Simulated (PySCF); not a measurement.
**A series of single points on InAs**

System: InAs (F-43m, 2 atoms in the cell).
Method: Kohn-Sham DFT of a periodic cell in Gaussian orbitals, PBEsol, DZVP-MOLOPT-SR/GTH-PBE, no spin polarisation (PySCF 2.14.0).

The 7 runs differ only in the geometry, by an even scaling of the cell at fixed fractional positions. The structure derives from an entry of the Crystallography Open Database.

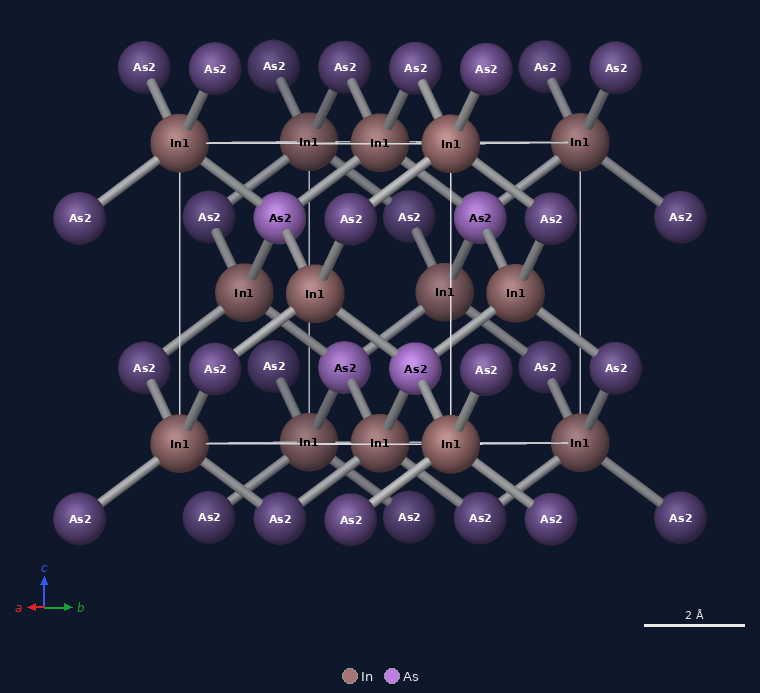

Figure 1. The structure of run 4 (ball-and-stick view of the cell 4 times as large as that of the calculation, set on its symmetry axes, seen at an oblique angle; neighbours outside the cell are drawn fainter; atoms are numbered from 1 in the order of the input). An atom can appear more than once, as a periodic image.

### The input of run 4
```python
import json
import numpy as np
from pyscf.pbc import gto, scf, dft, df

cell = gto.Cell()
cell.basis = {'As': 'DZVP-MOLOPT-SR-GTH-q5', 'In': 'DZVP-MOLOPT-SR-GTH-q13'}
cell.pseudo = {'As': 'GTH-PBE-q5', 'In': 'GTH-PBE-q13'}
cell.fromfile('InAs.cif')
cell.ke_cutoff = 93  # hartree
cell.exp_to_discard = 0.02
cell.precision = 1e-08
cell.space_group_symmetry = True
cell.symmorphic = False
cell.max_memory = 5880  # MB
cell.verbose = 4
cell.build()

res = {}
kpts = cell.make_kpts([3, 3, 3], space_group_symmetry=True, time_reversal_symmetry=True)
cell.space_group_symmetry = False  # the mesh holds the operations; no search on the supercells of the integral code
mf = dft.KRKS(cell, kpts, xc='pbesol')
mf = mf.multigrid_numint()
mf = mf.smearing(sigma=0.00183747, method='fermi')  # hartree
mf.conv_tol = 1e-07
mf.max_cycle = 60

mf.kernel()
res.update(converged=bool(mf.converged), e_tot=mf.e_tot, nelec=cell.nelectron, nao=cell.nao, mesh=list(map(int, cell.mesh)), a=cell.lattice_vectors().tolist(), coords=cell.atom_coords().tolist(),
           mo_energy=[np.real(x).tolist() for x in mf.mo_energy], mo_occ=[np.real(x).tolist() for x in mf.mo_occ])
res.update(e_free=mf.e_free, e_zero=mf.e_zero)
res.update(kpts=kpts.kpts_scaled_ibz.tolist(), weights=kpts.weights_ibz.tolist())
res['parts'] = {k: float(np.real(v)) for k, v in mf.scf_summary.items() if np.isscalar(v)}
json.dump(res, open('results.json', 'w'))
if not mf.converged:
    raise SystemExit('SCF not converged')

print('levels (eV)')
for i, kp in enumerate(res['kpts'][:40]):
    print('k %7.4f %7.4f %7.4f  ' % tuple(kp), ' '.join('%.3f' % (x * 27.211386) for x in res['mo_energy'][i][:14]))

mf = mf.to_khf()  # unfold to the whole mesh
kpts = mf.kpts
# Mulliken populations
dm, s = np.asarray(mf.make_rdm1()), np.asarray(mf.get_ovlp())
sites = cell.aoslice_by_atom()[:, 2:]
tot = np.einsum('kij,kji->i', dm, s).real / len(kpts)
res['mulliken'] = [cell.atom_charge(i) - tot[a0:a1].sum() for i, (a0, a1) in enumerate(sites)]
print('Mulliken charges', np.round(res['mulliken'], 5))
res['done'] = True
json.dump(res, open('results.json', 'w'))
```

### File InAs.cif of run 4
```
data_InAs
_cell_length_a 4.26809653
_cell_length_b 4.26809653
_cell_length_c 4.26809653
_cell_angle_alpha 60.00000000
_cell_angle_beta 60.00000000
_cell_angle_gamma 60.00000000
_space_group_name_H-M_alt 'P1'
_space_group_name_Hall 'P 1'
_space_group_IT_number 1
loop_
_space_group_symop_operation_xyz
'x,y,z'
loop_
_atom_site_label
_atom_site_type_symbol
_atom_site_symmetry_multiplicity
_atom_site_Wyckoff_symbol
_atom_site_fract_x
_atom_site_fract_y
_atom_site_fract_z
_atom_site_occupancy
In1 In 1 a 0.0000000000 0.0000000000 0.0000000000 1
As1 As 1 a 0.7500000000 0.7500000000 0.7500000000 1
```

Command:
```bash
OMP_NUM_THREADS=4 python -u run.py > log
```

Lattice vectors (Å) and fractional positions of run 4:
```
   0.000000    3.018000    3.018000
   3.018000    0.000000    3.018000
   3.018000    3.018000    0.000000
In  0.000000  0.000000  0.000000
As  0.750000  0.750000  0.750000
```

Run 3 has the same physical settings and fractional positions; its lattice vectors (Å) are:
```
   0.000000    2.997744    2.997744
   2.997744    0.000000    2.997744
   2.997744    2.997744    0.000000
```

### Results, with one run withheld

| run | volume per atom (Å³) | free energy per atom, from the lowest run given (meV) |
| --- | --- | --- |
| 1 | 25.840 | 106.29 |
| 2 | 26.389 | 75.47 |
| 3 | 26.939 | ? |
| 4 | 27.489 | 30.88 |
| 5 | 28.039 | 16.27 |
| 6 | 28.588 | 6.13 |
| 7 | 29.138 | 0.00 |

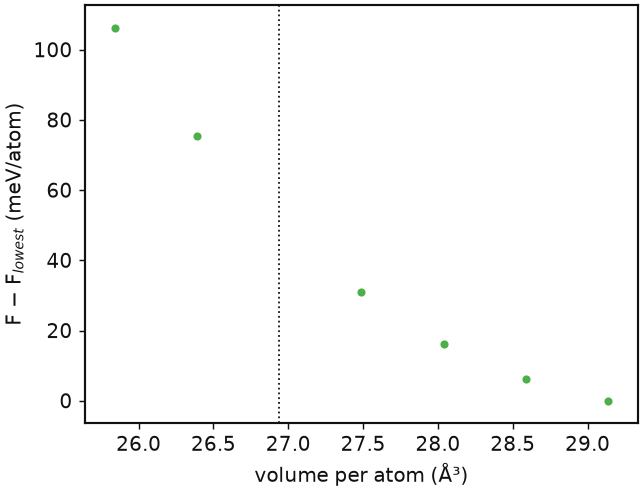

Figure 2. Free energy per atom of the runs given; the dotted line marks run 3.

Estimate the energy of run 3 from the others.

A cubic polynomial in V^(−2/3) (the Birch–Murnaghan form), fitted to the 6 runs given, misses them by at most 0.03 meV per atom. With x = V^(−2/3) − 0.10966 Å⁻², it reads F = 29.422 + 11367 x + 1.0133e+06 x² − 1.745e+05 x³ (meV per atom). At run 3 it gives 50.48 meV per atom, and the run itself gives 50.44. The fit has no minimum inside this range.

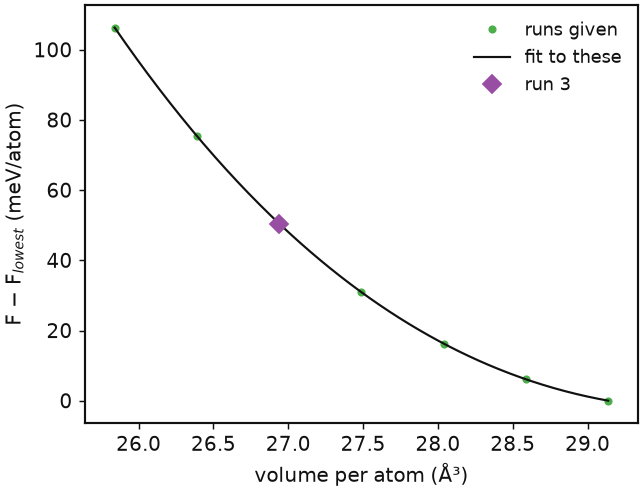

Figure 3. The fit and the withheld run.

### Output (run 3)
```
Discarded 0 diffused primitive functions, 0 contracted functions
time reversal: True
k-points in IBZ                         weights
  0:  0.000000,  0.000000,  0.000000    1/27
  1:  0.666667,  0.666667, -0.000000    6/27
  2:  0.666667,  0.666667,  0.333333    12/27
  3:  0.666667,  0.666667,  0.666667    8/27

******** <class 'pyscf.pbc.scf.smearing.SmearingKsymAdaptedKRKS'> ********
method = SmearingKsymAdaptedKRKS
initial guess = minao
damping factor = 0
level_shift factor = 0
DIIS = <class 'pyscf.scf.diis.CDIIS'>
diis_start_cycle = 1
diis_space = 8
diis_damp = 0
SCF conv_tol = 1e-07
SCF conv_tol_grad = None
SCF max_cycles = 60
direct_scf = True
direct_scf_tol = 1e-13

******** PBC SCF flags ********
N kpts (BZ) = 27
N kpts (IBZ) = 4
Exchange divergence treatment (exxdiv) = ewald
    madelung (= occupied orbital energy shift) = 0.13489056211622458
    Total energy shift due to Ewald probe charge = -1/2 * Nelec*madelung = -1.21401505905
DF object = <pyscf.pbc.df.fft.FFTDF object>
XC functionals = pbesol
small_rho_cutoff = 0
Uniform grid, mesh = [37 37 37]
Set gradient conv threshold to 0.000316228
nelec by numeric integration = 17.999999315302087
init E= -62.5444668986335
    sigma = 0.00183747  Optimized mu = 0.261855629746  entropy = 0.162560791116
nelec by numeric integration = 18.000000000040604
    Total E(T) = -62.5072376960639  Free energy = -62.5075363966408  E0 = -62.5073870463523
cycle= 1 E= -62.5072376960639  delta_E= 0.0372  |g|= 0.222  |ddm|= 4.65
    sigma = 0.00183747  Optimized mu = 0.270188235247  entropy = 0.141543824028
nelec by numeric integration = 18.000000000046924
    Total E(T) = -62.5063733328154  Free energy = -62.5066334153457  E0 = -62.5065033740806
cycle= 2 E= -62.5063733328154  delta_E= 0.000864  |g|= 0.233  |ddm|= 1.41
    sigma = 0.00183747  Optimized mu = 0.262442813421  entropy = 0.14441473451
nelec by numeric integration = 18.000000000043393
    Total E(T) = -62.5133346308094  Free energy = -62.5135999885517  E0 = -62.5134673096805
cycle= 3 E= -62.5133346308094  delta_E= -0.00696  |g|= 0.0169  |ddm|= 0.716
    sigma = 0.00183747  Optimized mu = 0.264122096086  entropy = 0.143587159576
nelec by numeric integration = 18.000000000043578
    Total E(T) = -62.513385461126  Free energy = -62.5136492982241  E0 = -62.5135173796751
cycle= 4 E= -62.513385461126  delta_E= -5.08e-05  |g|= 0.00108  |ddm|= 0.0529
    sigma = 0.00183747  Optimized mu = 0.264015328098  entropy = 0.143642932098
nelec by numeric integration = 18.000000000043567
    Total E(T) = -62.5133855561987  Free energy = -62.5136494957771  E0 = -62.5135175259879
cycle= 5 E= -62.5133855561987  delta_E= -9.51e-08  |g|= 1.02e-05  |ddm|= 0.00324
    sigma = 0.00183747  Optimized mu = 0.264017239527  entropy = 0.143642058623
nelec by numeric integration = 18.000000000043567
    Total E(T) = -62.5133855578363  Free energy = -62.5136494958098  E0 = -62.5135175268231
Extra cycle  E= -62.5133855578363  delta_E= -1.64e-09  |g|= 1.11e-05  |ddm|= 5.32e-05
converged SCF energy = -62.5133855578363
levels (eV)
k  0.0000  0.0000  0.0000   -7.391 -7.390 -7.390 -7.251 -7.251 -4.943 6.923 7.149 7.149 7.149 10.922 10.922 10.922 17.442
k  0.6667  0.6667 -0.0000   -7.543 -7.322 -7.322 -7.283 -7.230 -3.545 2.229 5.076 5.076 8.756 9.709 14.780 14.780 15.056
k  0.6667  0.6667  0.3333   -7.548 -7.335 -7.321 -7.263 -7.242 -2.907 1.290 3.523 5.321 9.343 12.268 13.959 14.152 14.994
k  0.6667  0.6667  0.6667   -7.491 -7.362 -7.362 -7.246 -7.246 -3.900 2.180 6.279 6.279 8.152 11.819 11.819 13.407 17.099
Mulliken charges [ 0.04795 -0.04795]
```

Notes: Points of doubt noted for this run: coarse mesh. The k-point mesh may be coarse for a cell of this size, so the results may not be converged.

Cost: 7 timed runs behind this (inputs of 2 atoms) took 5.5 to 6.8 min of wall time each (median 5.8 min), on 4 threads of Intel Xeon at 2.5 GHz (Skylake/Cascade Lake). The hosts were shared, so the times are rough.
